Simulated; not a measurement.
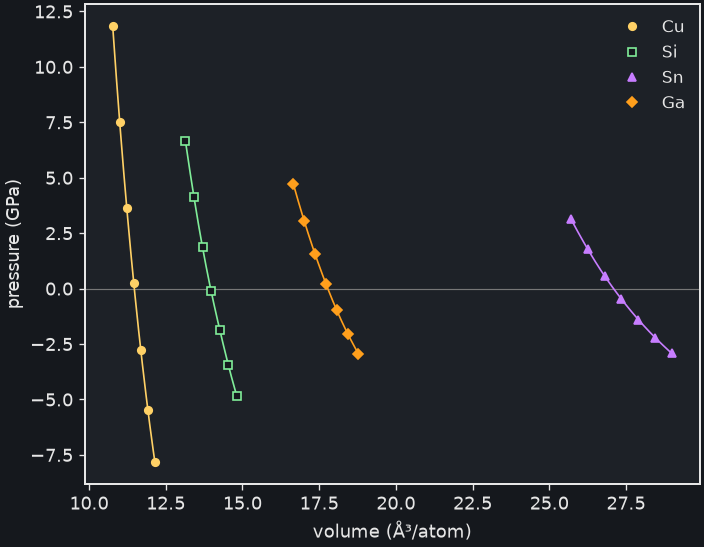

The picture above shows the pressure against volume, with one curve for each element, for Cu, Ga, Si and Sn (all in space group I4/mmm (No. 139)).

Method: all-electron LAPW DFT, no spin polarisation; energies at scaled volumes of the given cell, shape and fractions fixed, counted from the fit's minimum, third-order Birch-Murnaghan fit. Level: r2SCAN.

| setting | value |
| --- | --- |
| occupations | Fermi–Dirac |
| smearing width | 0.05 eV |
| potentials | all electron LAPW, scalar relativistic |

Settings that differ: Cu: k mesh 13×13×13; Si: k mesh 13×13×13; Sn: k mesh 10×10×10; Ga: k mesh 13×13×13.

Order the curves by fitted equilibrium volume, smallest first.

Answer. Cu 11.475, Si 13.961, Ga 17.779, Sn 27.092 Å³/atom.

Order the curves by fitted bulk modulus, smallest first.

Answer. Sn 51.7, Ga 62.0, Si 94.1, Cu 159.4 GPa.

For Cu: read off the course of the pressure.

Answer. It falls from 11.84 GPa at volume 10.77 Å³/atom to −7.83 GPa at 12.15 Å³/atom, and changes sign near 11.48 Å³/atom.

For Si: read off the course of the pressure.

Answer. It falls from 6.66 GPa at volume 13.14 Å³/atom to −4.85 GPa at 14.82 Å³/atom, and changes sign near 13.96 Å³/atom.

Caveats: the atomic fractions, and in a volume scan the shape, are frozen while scaling, which makes layered, chain and framework solids too stiff.

Timing: 4 timed runs behind this (r2SCAN equation of state) took 56 to 98 s of wall time each, on one thread of various AMD EPYC and Arm Neoverse processors. The hosts were shared, so the times are rough. The program was a development build.
